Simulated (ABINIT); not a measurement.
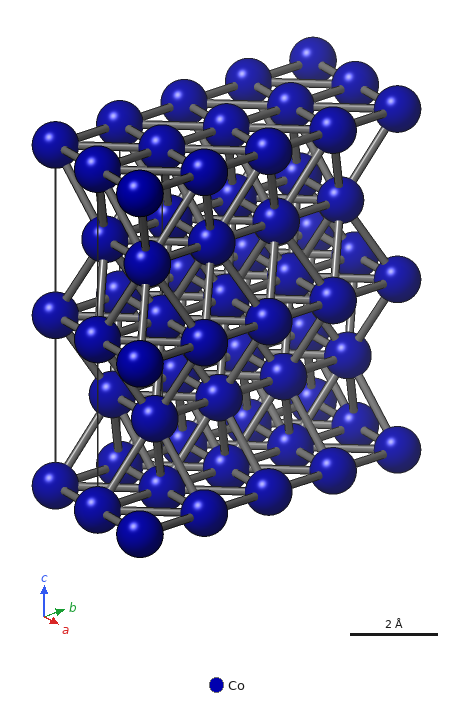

**Figure 1.** The input geometry (ball-and-stick view of the cell of the calculation, repeated 2 × 4 × 1, seen slightly off an axis).

## Single-point calculation of Co (part 1 of 4)

System: Co (4 atoms in the cell).
Method: Kohn-Sham DFT of a periodic cell, LDA, JTH PAW LDA v2.0, spin-polarised (ABINIT 10.8.3).

The structure derives from a Materials Project entry.

**Output**
```
.Version 10.8.3 of ABINIT
 Symmetries : space group P6_3/m m c (#194); Bravais hP (primitive hexag.)
================================================================================
 Values of the parameters that define the memory need of the present run
     intxc =       0    ionmov =       0      iscf =      17    lmnmax =      18
     lnmax =       6     mgfft =      64  mpssoang =       3    mqgrid =    4352
     natom =       4  nloc_mem =       2    nspden =       2   nspinor =       1
    nsppol =       2      nsym =      24    n1xccc =       1    ntypat =       1
    occopt =       3   xclevel =       1
       mpw =        1238          nfft =       25600          nkpt =          10
 PAW method is used; the additional fine FFT grid is defined by:
   mgfftf=        90    nfftf =     81000
================================================================================
================================================================================

--------------------------------------------------------------------------------
------------- Echo of variables that govern the present computation ------------
--------------------------------------------------------------------------------
 -outvars: echo values of preprocessed input variables --------
            acell      1.8897261259E+00  1.8897261259E+00  1.8897261259E+00 Bohr
              amu      5.89332000E+01
             ecut      2.00000000E+01 Hartree
              ixc           7
         kptrlatt        5    0    0      0    5    0      0    0    2
          kptrlen      2.33434257E+01
            natom           4
            nband          43
            ngfft          20      20      64
          ngfftdg          30      30      90
             nkpt          10
           nspden           2
           nsppol           2
            nstep         100
             nsym          24
           ntypat           1
           occopt           3
        pawecutdg      4.00000000E+01 Hartree
           prtden           0
        prtebands           0
           prteig           0
           prtvol           2
            prtwf           0
            rprim      2.4705617809E+00  0.0000000000E+00  0.0000000000E+00
                      -1.2352808905E+00  2.1395692639E+00  0.0000000000E+00
                       0.0000000000E+00  0.0000000000E+00  8.0882338000E+00
          spgroup         194
           spinat      0.0000000000E+00  0.0000000000E+00  2.0000000000E+00
                       0.0000000000E+00  0.0000000000E+00  2.0000000000E+00
                       0.0000000000E+00  0.0000000000E+00  2.0000000000E+00
                       0.0000000000E+00  0.0000000000E+00  2.0000000000E+00
           tolvrs      1.00000000E-09
           tsmear      1.83746611E-03 Hartree
            typat      1  1  1  1
           useylm           1
           xangst      1.2352808900E+00  7.1318975390E-01  6.0661753473E+00
                      -4.2956174685E-10 -7.3585028928E-10  4.0441168973E+00
                      -4.6289489286E-10  1.4263795085E+00  2.0220584473E+00
                      -4.2956174685E-10 -7.3585028928E-10 -2.7280083280E-09
            xcart      2.3343425707E+00  1.3477333107E+00  1.1463410038E+01
                      -8.1175405571E-10 -1.3905555164E-09  7.6422733570E+00
                      -8.7474457259E-10  2.6954666227E+00  3.8211366759E+00
                      -8.1175405571E-10 -1.3905555164E-09 -5.1551886091E-09
             xred      6.6666666632E-01  3.3333333299E-01  7.4999999966E-01
                      -3.4583434264E-10 -3.4392449999E-10  4.9999999966E-01
                       3.3333333299E-01  6.6666666632E-01  2.4999999966E-01
                      -3.4583434264E-10 -3.4392449999E-10 -3.3728109194E-10
            znucl       27.00000

================================================================================

 chkinp: Checking input parameters for consistency.

================================================================================
== DATASET  1 ==================================================================

--- !DatasetInfo
iteration_state: {dtset: 1, }
dimensions: {natom: 4, nkpt: 10, mband: 43, nsppol: 2, nspinor: 1, nspden: 2, mpw: 1238, }
cutoff_energies: {ecut:  20.0, pawecutdg:  40.0, }
electrons: {nelect:   6.80000000E+01, charge:   0.00000000E+00, occopt:   3.00000000E+00, tsmear:   1.83746611E-03, }
meta: {optdriver: 0, ionmov: 0, optcell: 0, iscf: 17, paral_kgb: 0, }
...

 Exchange-correlation functional for the present dataset will be:
  LDA: Perdew-Wang 92 LSD fit to Ceperley-Alder data - ixc=7
  J.P.Perdew and Y.Wang, PRB 45, 13244 (1992)

 Real(R)+Recip(G) space primitive vectors, cartesian coordinates (Bohr,Bohr^-1):
 R(1)=  4.6686851  0.0000000  0.0000000  G(1)=  0.2141931  0.1236644  0.0000000
 R(2)= -2.3343426  4.0431999  0.0000000  G(2)=  0.0000000  0.2473289  0.0000000
 R(3)=  0.0000000  0.0000000 15.2845467  G(3)=  0.0000000  0.0000000  0.0654256
 Unit cell volume ucvol=  2.8851764E+02 bohr^3
 Angles (23,13,12)=  9.00000000E+01  9.00000000E+01  1.20000000E+02 degrees

 Coarse grid specifications (used for wave-functions):

 getcut: wavevector=  0.0000  0.0000  0.0000  ngfft=  20  20  64
         ecut(hartree)=     20.000   => boxcut(ratio)=   2.07992

 Fine grid specifications (used for densities):

 getcut: wavevector=  0.0000  0.0000  0.0000  ngfft=  30  30  90
         ecut(hartree)=     40.000   => boxcut(ratio)=   2.06821

--- Pseudopotential description ------------------------------------------------
- pspini: atom type   1  psp file is ./Co.LDA_PW-JTH.xml
 Pseudopotential format is: paw10
 basis_size (lnmax)=  6 (lmn_size= 18), orbitals=   0   0   1   1   2   2
 Spheres core radius: rc_sph= 2.10903434
 Shapefunction is SIN type: shapef(r)=[sin(pi*r/rshp)/(pi*r/rshp)]**2
 Radius for shape functions =  1.60384542
 Compensation charge density is not taken into account in XC energy/potential

   3.97105864E+03                                ecore*ucvol(ha*bohr**3)
--------------------------------------------------------------------------------

================================================================================

--- !BeginCycle
iteration_state: {dtset: 1, }
solver: {iscf: 17, nstep: 100, nline: 4, wfoptalg: 10, }
tolerances: {tolvrs: 1.00E-09, }
...

     iter   Etot(hartree)      deltaE(h)  residm     nres2   difmagsph maxmagsph
 ETOT  1  -576.09373278714    -5.761E+02 2.832E+01 2.444E+02 4.366E-01 4.366E-01
 ETOT  2  -586.17225636300    -1.008E+01 1.934E-01 1.091E+02 7.171E-01 1.059E+00
 ETOT  3  -587.22139822014    -1.049E+00 7.893E-01 1.315E+03 9.896E-01 4.719E-01
 ETOT  4  -586.14611585302     1.075E+00 2.611E-01 6.946E+01 7.936E-01 9.511E-01
 ETOT  5  -586.13866274184     7.453E-03 7.099E-02 5.049E+01 3.093E-01 1.172E+00
 ETOT  6  -586.12977469847     8.888E-03 1.515E-02 9.459E+00 1.896E-01 1.211E+00
 ETOT  7  -586.13229054909    -2.516E-03 1.155E-02 3.700E+00 4.985E-02 1.257E+00
 ETOT  8  -586.13038306695     1.907E-03 1.850E-03 1.930E+00 1.258E-01 1.180E+00
 ETOT  9  -586.13138267401    -9.996E-04 2.600E-03 1.623E+00 6.162E-02 1.227E+00
 ETOT 10  -586.12875723924     2.625E-03 1.021E-03 2.915E+00 1.545E-01 1.108E+00
 ETOT 11  -586.13064959243    -1.892E-03 1.541E-03 1.019E+01 7.969E-02 1.188E+00
 ETOT 12  -586.12890284689     1.747E-03 5.155E-03 4.280E+00 2.593E-02 1.214E+00
 ETOT 13  -586.12564222348     3.261E-03 6.829E-04 6.630E+00 2.471E-01 1.143E+00
 ETOT 14  -586.13730797131    -1.167E-02 1.161E-03 6.467E+00 5.969E-01 1.511E+00
 ETOT 15  -586.12235614607     1.495E-02 1.384E-03 5.383E+00 7.120E-01 1.002E+00
 ETOT 16  -586.13673805078    -1.438E-02 6.327E-03 2.472E+00 1.199E+00 1.852E+00
 ETOT 17  -586.13962520845    -2.887E-03 1.564E-03 1.270E+00 4.897E-02 1.827E+00
 ETOT 18  -586.13548019179     4.145E-03 5.023E-04 3.641E+00 5.730E-02 1.884E+00
 ETOT 19  -586.13864563159    -3.165E-03 5.947E-04 2.296E-01 2.000E-01 1.684E+00
 ETOT 20  -586.13911750949    -4.719E-04 1.976E-03 1.935E-01 1.187E-01 1.803E+00
 ETOT 21  -586.13832888929     7.886E-04 1.128E-03 8.623E-01 2.571E-02 1.802E+00
 ETOT 22  -586.13882718608    -4.983E-04 1.958E-04 4.824E-01 8.208E-03 1.794E+00
 ETOT 23  -586.13871194270     1.152E-04 1.064E-04 6.243E-01 2.465E-02 1.800E+00
 ETOT 24  -586.13930229631    -5.904E-04 2.495E-04 4.092E-03 3.961E-02 1.774E+00
 ETOT 25  -586.13932579002    -2.349E-05 7.241E-05 1.837E-03 4.199E-03 1.770E+00
 ETOT 26  -586.13934290452    -1.711E-05 1.030E-04 3.734E-02 1.885E-02 1.776E+00
 ETOT 27  -586.13933556218     7.342E-06 1.353E-04 1.678E-02 3.985E-03 1.772E+00
 ETOT 28  -586.13932881313     6.749E-06 2.651E-05 1.635E-04 8.516E-03 1.763E+00
 ETOT 29  -586.13932910263    -2.895E-07 6.145E-05 7.430E-05 6.156E-05 1.763E+00
 ETOT 30  -586.13932911229    -9.658E-09 2.634E-05 2.170E-06 5.797E-04 1.764E+00
 ETOT 31  -586.13932912656    -1.427E-08 5.714E-05 6.194E-07 8.831E-05 1.764E+00
 ETOT 32  -586.13932913110    -4.540E-09 2.551E-05 1.651E-07 4.358E-05 1.764E+00
 ETOT 33  -586.13932913208    -9.841E-10 4.097E-05 6.038E-07 7.386E-05 1.764E+00
 ETOT 34  -586.13932913210    -1.342E-11 1.685E-05 3.249E-07 9.588E-05 1.764E+00
 ETOT 35  -586.13932913202     7.424E-11 2.857E-05 5.331E-08 2.023E-05 1.764E+00
 ETOT 36  -586.13932913201     1.683E-11 1.113E-05 2.238E-08 2.876E-05 1.764E+00
 ETOT 37  -586.13932913201    -6.821E-13 1.978E-05 1.917E-09 1.117E-05 1.764E+00
 ETOT 38  -586.13932913201    -5.798E-12 7.540E-06 1.784E-09 3.630E-07 1.764E+00
 ETOT 39  -586.13932913201     5.116E-12 1.363E-05 1.591E-09 3.964E-07 1.764E+00
 ETOT 40  -586.13932913201    -2.046E-12 5.098E-06 4.063E-10 8.536E-07 1.764E+00

 At SCF step   40       nres2   =  4.06E-10 < tolvrs=  1.00E-09 =>converged.

 Cartesian components of stress tensor (hartree/bohr^3)
  sigma(1 1)=  4.57662677E-04  sigma(3 2)=  0.00000000E+00
  sigma(2 2)=  4.57662676E-04  sigma(3 1)=  0.00000000E+00
  sigma(3 3)=  7.13986506E-04  sigma(2 1)=  1.12552257E-12

--- !ResultsGS
iteration_state: {dtset: 1, }
comment   : Summary of ground state results
lattice_vectors:
- [  4.6686851,   0.0000000,   0.0000000, ]
- [ -2.3343426,   4.0431999,   0.0000000, ]
- [  0.0000000,   0.0000000,  15.2845467, ]
lattice_lengths: [   4.66869,    4.66869,   15.28455, ]
lattice_angles: [ 90.000,  90.000, 120.000, ] # degrees, (23, 13, 12)
lattice_volume:   2.8851764E+02
convergence: {deltae: -2.046E-12, res2:  4.063E-10, residm:  5.098E-06, diffor: null, }
etotal    :  -5.86139329E+02
entropy   :   0.00000000E+00
fermie    :   5.20076044E-01
cartesian_stress_tensor: # hartree/bohr^3
- [  4.57662677E-04,   1.12552257E-12,   0.00000000E+00, ]
- [  1.12552257E-12,   4.57662676E-04,   0.00000000E+00, ]
- [  0.00000000E+00,   0.00000000E+00,   7.13986506E-04, ]
pressure_GPa:  -1.5979E+01
xred      :
- [  6.6667E-01,   3.3333E-01,   7.5000E-01, Co]
- [ -3.4583E-10,  -3.4392E-10,   5.0000E-01, Co]
- [  3.3333E-01,   6.6667E-01,   2.5000E-01, Co]
- [ -3.4583E-10,  -3.4392E-10,  -3.3728E-10, Co]
cartesian_forces: # hartree/bohr
- [  3.24419594E-28,   1.29031465E-28,  -0.00000000E+00, ]
- [  7.20932431E-30,  -2.08115266E-29,  -0.00000000E+00, ]
- [ -3.38838242E-28,  -8.74084119E-29,  -0.00000000E+00, ]
- [  7.20932431E-30,  -2.08115266E-29,  -0.00000000E+00, ]
force_length_stats: {min:   2.20248496E-29, max:   3.49930829E-28, mean:   1.85779578E-28, }
...

 Integrated electronic and magnetization densities in atomic spheres:
 ------------------------------------------------------------------------------------------------------------
 Radius=ratsph(iatom), smearing ratsm=  0.0000. Diff(up-dn)=approximate z local magnetic moment.
    Atom    Radius    up_density   dn_density  Total(up+dn)  Diff(up-dn)
    1 Co   2.10903     8.673972     6.910238     15.584210     1.763734
    2 Co   2.10903     8.669950     6.907273     15.577223     1.762676
    3 Co   2.10903     8.673972     6.910238     15.584210     1.763734
    4 Co   2.10903     8.669950     6.907273     15.577223     1.762676
 ------------------------------------------------------------------------------------------------------------
  Sum:                34.687844    27.635023     62.322867     7.052822
 Total magnetization (from the atomic spheres):                7.052822
 Total magnetization (exact up - dn):                          6.886643

================================================================================

 ----iterations are completed or convergence reached----
```

Cost: the LDA single point behind this (4 atoms in its input) took 1.7 min (wall time) on one thread of Arm Neoverse V1. The command was `abinit run.abi > log 2>&1`. The host was shared, so the time is rough.
